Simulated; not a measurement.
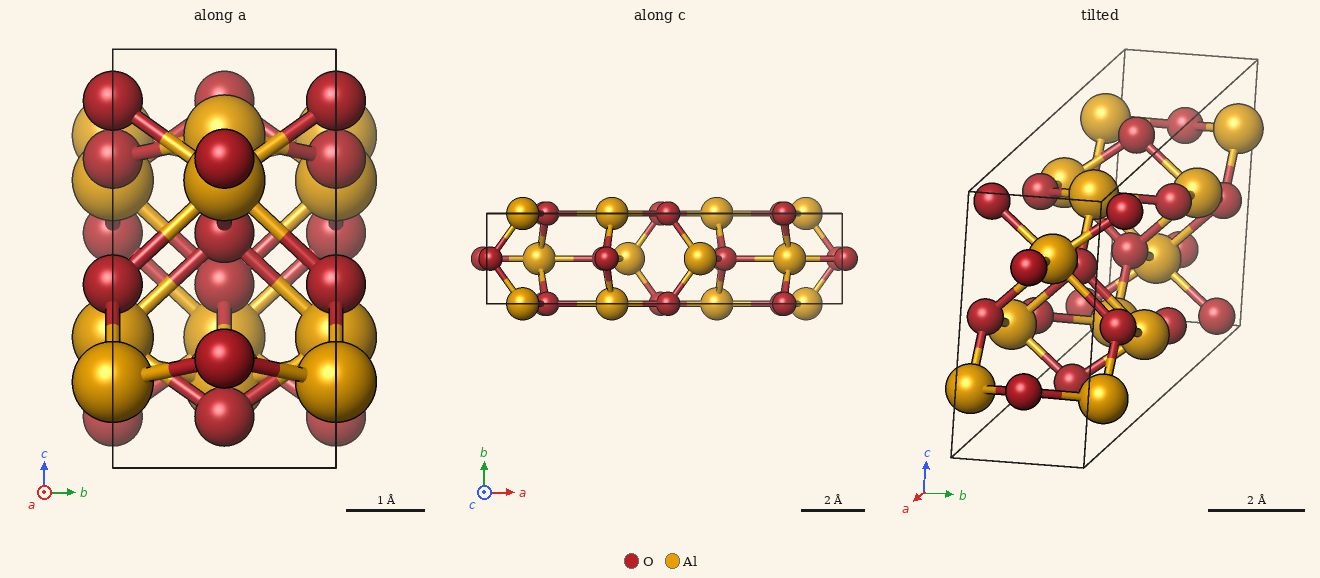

We look at a ball-and-stick model of the crystal along the a axis, along the c axis and slightly off an axis. The parallelepiped is the conventional unit cell.

The cell is given by a = 11.748 Å, b = 2.898 Å, c = 5.599 Å, α = 90.00°, β = 103.79°, γ = 90.00°.

Treated as bonds: Al–O up to 2.25 Å (cut-off distances).

Read off the composition.

Al2O3. The cell holds 8 Al, 12 O, counting shared atoms by their share.

Which Bravais lattice does it have?

Base-centred monoclinic.

Identify the space group.

C2/m (No. 12), with O on 4i, O on 4i, O on 4i, Al on 4i and Al on 4i.

What is the topology of the bonding, in broad terms?

The bonds build a three-dimensional framework.

This is a structure as deposited in the Crystallography Open Database, scaled to 98.8 % of the listed volume, not relaxed. It went into a calculation with the program.

At this level of theory the cell isn't at rest (compressed, at 4 GPa and force components up to 1.9 eV/Å), so its distances can differ from those at equilibrium, the more so the softer the solid.

Run time: the run behind this (10 atoms in its input) took 15 s of wall time on one thread (processor not recorded). The program was a development build.
